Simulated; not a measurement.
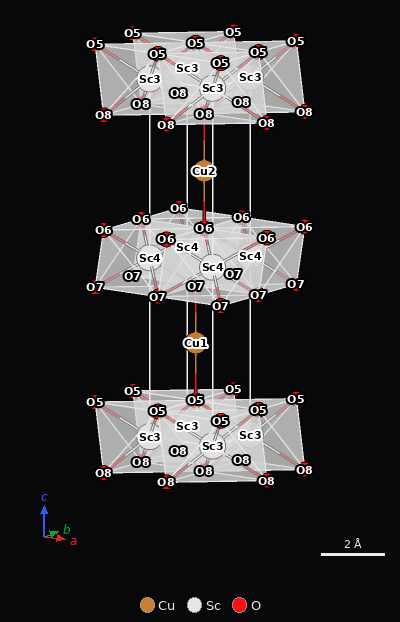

Fig. 1: The input geometry of the first run (polyhedral view of the cell of the calculation, seen slightly off an axis; polyhedra are completed across the faces of the cell; atoms are numbered from 1 in the order of the input).

**What a change does: geometry relaxation on ScCuO2**

System: ScCuO2 (P6₃/mmc, 8 atoms in the cell).
Method of the first run: DFT, r2SCAN, plane waves, PAW, spin-polarised.

The structure derives from an entry of the Crystallography Open Database. Text and figures count atoms from 1; the logs count them from 0 in places.

### Input file, the first run
```yaml
crystal:
  lattice:
    - [3.22576521, 0.0, 0.0]
    - [-1.6128826, 2.79359108, 0.0]
    - [0.0, 0.0, 11.4350083]
  atoms:
    - { symbol: Cu, position: [0.3333, 0.6667, 0.25] }
    - { symbol: Cu, position: [0.6666, 0.3333, 0.75] }
    - { symbol: Sc, position: [0.0, 0.0, 0.0] }
    - { symbol: Sc, position: [0.0, 0.0, 0.5] }
    - { symbol: O, position: [0.3333, 0.6667, 0.0895] }
    - { symbol: O, position: [0.6666, 0.3333, 0.5895] }
    - { symbol: O, position: [0.3333, 0.6667, 0.4105] }
    - { symbol: O, position: [0.6667, 0.3334, 0.9105] }
kpoints:
  mp_grid: { grid: [6, 6, 2], shift: [0, 0, 0] }
magnetization:
  spin_polarized: true
scf:
  occupations: { method: fermi_dirac, width: 0.0757 }
hamiltonian:
  pseudopotentials: { kind: paw }
  xc: r2scan
basis:
  ecutwfc: 500
output:
  forces: true
  stress: true
  eigenvalues: true
  write_density: true
  write_potential: true
  elf: true
  volumetric_format: npy
relax:
  max_steps: 40
  cell: {}
  f_tol: 0.005
  max_displacement: 0.5
```

Command:
```bash
dft run input.yaml --threads 1 --pin off --max-ram 2560MiB --backend cpu --events-out ev --progress --plain --runs-dir out
```

Hardware: 1 thread of an Arm (aarch64) CPU, shared host.

### Output, shortened to warnings, some set-up lines, iterations and results (the first run)
```
Basis set: ecut = 500 eV, 2579 PW (Γ), exchange–correlation on 96×96×360 points (64 copies of the dense FFT grid, shifted against one another)
Symmetry: 1 space group operations
k-points: 40 of 72 (time reversal used)
Initial density: superposition of atomic densities (chi_scale 0.1, normalization cell, long waves kept (reshape's long-wave potential 0.15 eV rms))
[...]
SCF iter   1: F=—  HF=-19827.744043 eV  |F-HF|=—  |Δ(HF+E_count)|=         —  Δρ=2.97e-2 (↑2.97e-2 ↓2.97e-2)  dr2=2.51e0  dr2_τ=7.94e-2  dr2_m=0.00e0  M=0.000 μB ∫|m|=0.000 …
SCF iter   2: F=—  HF=-19826.167978 eV  |F-HF|=—  |Δ(HF+E_count)|=    1.58e0  Δρ=4.53e-2 (↑2.16e-2 ↓4.53e-2)  dr2=2.91e0  dr2_τ=2.13e-2  dr2_m=4.11e-1  M=1.235 μB ∫|m|=1.235 …
SCF iter   3: F=—  HF=-19827.777652 eV  |F-HF|=—  |Δ(HF+E_count)|=         —  Δρ=2.91e-2 (↑2.91e-2 ↓2.20e-2)  dr2=8.78e-1  dr2_τ=1.80e-2  dr2_m=2.95e-1  M=0.000 μB ∫|m|=0.179 …
SCF iter   4: F=—  HF=-19828.036394 eV  |F-HF|=—  |Δ(HF+E_count)|=   2.59e-1  Δρ=1.97e-2 (↑1.97e-2 ↓1.84e-2)  dr2=4.89e-1  dr2_τ=8.00e-3  dr2_m=1.67e-1  M=0.000 μB ∫|m|=0.134 …
SCF iter   5: F=—  HF=-19828.572932 eV  |F-HF|=—  |Δ(HF+E_count)|=   5.37e-1  Δρ=2.43e-2 (↑2.43e-2 ↓2.12e-2)  dr2=1.22e0  dr2_τ=1.99e-3  dr2_m=2.69e-3  M=0.000 μB ∫|m|=0.052 …
[... 57 lines ...]
SCF iter   5: F=—  HF=-19828.363367 eV  |F-HF|=—  |Δ(HF+E_count)|=   2.31e-9  Δρ=8.42e-7 (↑8.42e-7 ↓8.42e-7)  dr2=1.40e-9  dr2_τ=3.99e-11  dr2_m=0.00e0  M=0.000 μB ∫|m|=0.000 …
SCF iter   6: F=—  HF=-19828.363367 eV  |F-HF|=—  |Δ(HF+E_count)|=  8.37e-10  Δρ=3.05e-7 (↑3.05e-7 ↓3.05e-7)  dr2=1.94e-10  dr2_τ=6.18e-12  dr2_m=0.00e0  M=0.000 μB …
SCF iter   7: F=-19828.363367 eV  HF=-19828.363367 eV  |F-HF|=7.28e-12  |Δ(HF+E_count)|=  1.82e-11  Δρ=7.56e-8 (↑7.56e-8 ↓7.56e-8)  dr2=1.37e-11  dr2_τ=1.94e-13  dr2_m=0.00e0 …
SCF 7 converged in 7 iterations: F = -19828.363367 eV  dr2 = 1.37e-11
relax step   6: F+E_penalty+E_count = -19828.36336697 eV  Δ(F+E_penalty+E_count) = +9.107e-4 eV  max|allowed force component| = 7.343e-4 eV/Å  Δτ_max = 0.0000 Å  P = +0.003 …
basis re-selected at this cell: Δ(F+E_penalty+E_count) = +9.107e-4 eV, ΔP = +0.001 GPa vs the last step (what re-selecting the basis moved, of the pressure what is left beyond the Pulay correction that the steps carried, after the strain that the cell walked since its last selection, with what the …
SCF converged after 7 iterations
Magnetization: 0.0000 μB (42.0000 up, 42.0000 down)
Absolute magnetization: 0.0000 μB (∫|ρ↑−ρ↓|)
Spin contamination: 0.0000 ħ² per cell (⟨S²⟩ above its minimum at these occupations)
Per-site moments (μB) at R_I (Å): [(0.0, 0.7512928902551835), (0.0, 0.7512928979058993), (0.0, 0.873202962445586), (0.0, 0.8732031708927059), (0.0, 0.7512928937289391), (0.0, 0.7512928979058993), (0.0, 0.7512928902551835), (0.0, 0.7512929023253372)]
Free energy (F): -19828.363367 eV
Harris-Foulkes:  -19828.363367 eV  (|F-HF|=7.28e-12)
Internal energy: -19828.363367 eV  (E = F + TS)
E sigma→0 (E₀):  -19828.363367 eV
Entropy (-TS):   -0.000000 eV (-0.000 meV/atom)
Fermi energy:    10.746998 eV
--- Per-component energies (eV) ---
  E_band       = -1346.206542
  E_kinetic    = 1832.751334
  E_local      = -13215.553886  (includes V_loc(G=0)·N_el)
  E_nonlocal   = 1145.847381
  E_hartree    = 5583.995772
  E_xc         = -663.815546
  E_vxc        = -957.849170  (∫ρ·V_xc dr)
  E_paw        = -5929.845792  (= ΣΔE_a)
  E_vpaw       = -1382.875505  (= ΣTr[D̂ρ^β])
  E_aug_tail   = 0.004169  (compensation charges beyond the density's cutoff)
  E_vtau       = 63.477524  (kinetic-family band-sum trace: ∫τ·v_τ [+ j·A + Jᵃ·Aᵃ] dr)
  E_ewald      = -8580.539835
  E_core_change = -1.206963  (= ΣΔE_core)
  E_smearing   = -0.000000  (= −TS)
  E_closure    = -0.000000  (closes the sum)
  Σ components = -19828.363367   (vs F -19828.363367, Δ=0.00e0)
--- Forces (eV/Å), atoms counted from 1 ---
  atom   1  Cu    -0.00001329     0.00000875    -0.00000011
  atom   2  Cu     0.00001787     0.00002419     0.00000017
  atom   3  Sc    -0.00016344     0.00029242     0.00000070
  atom   4  Sc    -0.00033214     0.00000022    -0.00000075
  atom   5  O      0.00011041    -0.00012002    -0.00073381
  atom   6  O      0.00016951     0.00001776    -0.00073407
  atom   7  O      0.00016604    -0.00002366     0.00073360
  atom   8  O      0.00004415    -0.00019939     0.00073427
  max |Σ_I F_I| component: 9.01e-7 eV/Å
[...]
```

For the second run the input was changed thus:
```diff
-  mp_grid: { grid: [6, 6, 2], shift: [0, 0, 0] }
+  mp_grid: { grid: [2, 2, 1], shift: [0, 0, 0] }
+  hubbard: { sites: [{ species: Sc, l: d, u_eff: 2.0 }], double_counting: fll }
-  f_tol: 0.005
-  max_displacement: 0.5
```

What does this change do to the results?

The total energies belong to different models, so their difference says nothing on which is more stable or more accurate. The volume per atom goes from 12.71 to 13.19 Å³. The irreducible k-points go from 40 to 4.

### Output, shortened to warnings, some set-up lines, iterations and results (the second run)
```
Basis set: ecut = 500 eV, 2579 PW (Γ), exchange–correlation on 96×96×360 points (64 copies of the dense FFT grid, shifted against one another)
Symmetry: 1 space group operations
k-points: 4
Initial density: superposition of atomic densities (chi_scale 0.1, normalization cell, long waves kept (reshape's long-wave potential 0.15 eV rms))
[...]
SCF iter   1: F=—  HF=-19824.756869 eV  |F-HF|=—  |Δ(HF+E_count)|=         —  Δρ=3.45e-2 (↑3.45e-2 ↓3.45e-2)  dr2=3.78e0  dr2_τ=1.11e-1  dr2_m=0.00e0  M=0.000 μB ∫|m|=0.000 …
SCF iter   2: F=—  HF=-19822.001471 eV  |F-HF|=—  |Δ(HF+E_count)|=    2.76e0  Δρ=6.32e-2 (↑2.30e-2 ↓6.32e-2)  dr2=3.39e0  dr2_τ=2.98e-2  dr2_m=1.15e0  M=1.944 μB ∫|m|=1.944 …
SCF iter   3: F=—  HF=-19824.208494 eV  |F-HF|=—  |Δ(HF+E_count)|=         —  Δρ=3.81e-2 (↑3.81e-2 ↓3.42e-2)  dr2=9.66e-1  dr2_τ=2.62e-2  dr2_m=9.11e-1  M=0.000 μB ∫|m|=0.193 …
SCF iter   4: F=—  HF=-19824.610262 eV  |F-HF|=—  |Δ(HF+E_count)|=   4.02e-1  Δρ=2.75e-2 (↑2.75e-2 ↓2.64e-2)  dr2=5.45e-1  dr2_τ=1.17e-2  dr2_m=4.97e-1  M=0.000 μB ∫|m|=0.140 …
SCF iter   5: F=—  HF=-19825.218657 eV  |F-HF|=—  |Δ(HF+E_count)|=   6.08e-1  Δρ=1.53e-2 (↑1.53e-2 ↓1.37e-2)  dr2=4.82e-1  dr2_τ=2.33e-3  dr2_m=1.07e-3  M=0.000 μB ∫|m|=0.036 …
[... 51 lines ...]
SCF iter   6: F=—  HF=-19825.177460 eV  |F-HF|=—  |Δ(HF+E_count)|=   3.99e-9  Δρ=9.17e-7 (↑9.17e-7 ↓9.17e-7)  dr2=2.21e-9  dr2_τ=6.45e-11  dr2_m=0.00e0  M=0.000 μB ∫|m|=0.000 …
SCF iter   7: F=—  HF=-19825.177460 eV  |F-HF|=—  |Δ(HF+E_count)|=   3.90e-9  Δρ=2.35e-7 (↑2.35e-7 ↓2.35e-7)  dr2=2.50e-10  dr2_τ=6.74e-13  dr2_m=0.00e0  M=0.000 μB …
SCF iter   8: F=-19825.177460 eV  HF=-19825.177460 eV  |F-HF|=9.09e-11  |Δ(HF+E_count)|=  4.00e-11  Δρ=1.63e-7 (↑1.63e-7 ↓1.63e-7)  dr2=7.93e-11  dr2_τ=4.82e-13  dr2_m=0.00e0 …
SCF 7 converged in 8 iterations: F = -19825.177460 eV  dr2 = 7.93e-11
relax step   6: F+E_penalty+E_count = -19825.17745982 eV  Δ(F+E_penalty+E_count) = -1.700e-3 eV  max|allowed force component| = 4.397e-4 eV/Å  Δτ_max = 0.0000 Å  P = +0.001 …
basis re-selected at this cell: Δ(F+E_penalty+E_count) = -1.700e-3 eV, ΔP = -0.002 GPa vs the last step (what re-selecting the basis moved, of the pressure what is left beyond the Pulay correction that the steps carried, after the strain that the cell walked since its last selection, with what the …
SCF converged after 8 iterations
Magnetization: 0.0000 μB (42.0000 up, 42.0000 down)
Absolute magnetization: 0.0000 μB (∫|ρ↑−ρ↓|)
Spin contamination: 0.0000 ħ² per cell (⟨S²⟩ above its minimum at these occupations)
Per-site moments (μB) at R_I (Å): [(0.0, 0.7525146178876244), (0.0, 0.7525179818544797), (0.0, 0.8842213896080966), (0.0, 0.8842213934986084), (0.0, 0.7525146186272862), (0.0, 0.7525179830750537), (0.0, 0.7525146178876244), (0.0, 0.7525179818544797)]
Free energy (F): -19825.177460 eV
Harris-Foulkes:  -19825.177460 eV  (|F-HF|=9.09e-11)
Internal energy: -19825.177460 eV  (E = F + TS)
E sigma→0 (E₀):  -19825.177460 eV
Entropy (-TS):   -0.000000 eV (-0.000 meV/atom)
Fermi energy:    10.596885 eV
--- Per-component energies (eV) ---
  E_band       = -1365.766101
  E_kinetic    = 1832.152522
  E_local      = -13443.095362  (includes V_loc(G=0)·N_el)
  E_nonlocal   = 1150.925624
  E_hartree    = 5689.202330
  E_xc         = -662.971041
  E_vxc        = -956.789364  (∫ρ·V_xc dr)
  E_hubbard    = 2.175810  (on-site DFT+U / exact-exchange correction)
  E_vhub       = 1.774984  (the Hubbard potential's part of the band-sum identity)
  E_paw        = -5935.016996  (= ΣΔE_a)
  E_vpaw       = -1392.747016  (= ΣTr[D̂ρ^β])
  E_aug_tail   = 0.004396  (compensation charges beyond the density's cutoff)
  E_vtau       = 63.603736  (kinetic-family band-sum trace: ∫τ·v_τ [+ j·A + Jᵃ·Aᵃ] dr)
  E_ewald      = -8457.347780
  E_core_change = -1.206963  (= ΣΔE_core)
  E_smearing   = -0.000000  (= −TS)
  E_closure    = -0.000000  (closes the sum)
  Σ components = -19825.177460   (vs F -19825.177460, Δ=0.00e0)
--- Forces (eV/Å), atoms counted from 1 ---
  atom   1  Cu    -0.00001100     0.00000902     0.00000002
  atom   2  Cu     0.00002537     0.00004815    -0.00000023
  atom   3  Sc    -0.00020713     0.00036047    -0.00005137
  atom   4  Sc    -0.00041231     0.00000515     0.00005156
  atom   5  O      0.00013578    -0.00017542    -0.00043971
  atom   6  O      0.00018707     0.00000072    -0.00036938
[...]
```

### The two runs side by side

| quantity | the first run | the second run |
| --- | --- | --- |
| outcome | converged | converged |
| free energy per atom (eV) | −2478.5454 | −2478.1472 |
| net moment of the cell (μB) | 0.00 | 0.00 |
| absolute moment of the cell (μB) | 0.00 | 0.00 |
| pressure (GPa) | 0.00 | 0.00 |
| volume per atom (Å³) | 12.71 | 13.19 |
| largest force (eV/Å) | 0.001 | 0.000 |
| irreducible k-points | 40 | 4 |
| wall time (shared host) | 7 min | 67 s |

For both runs: Warnings: spin is on but no starting moments are given. For the second run: These settings are looser than, or depart from, a standard set-up, so the numbers are not reference values for this system.
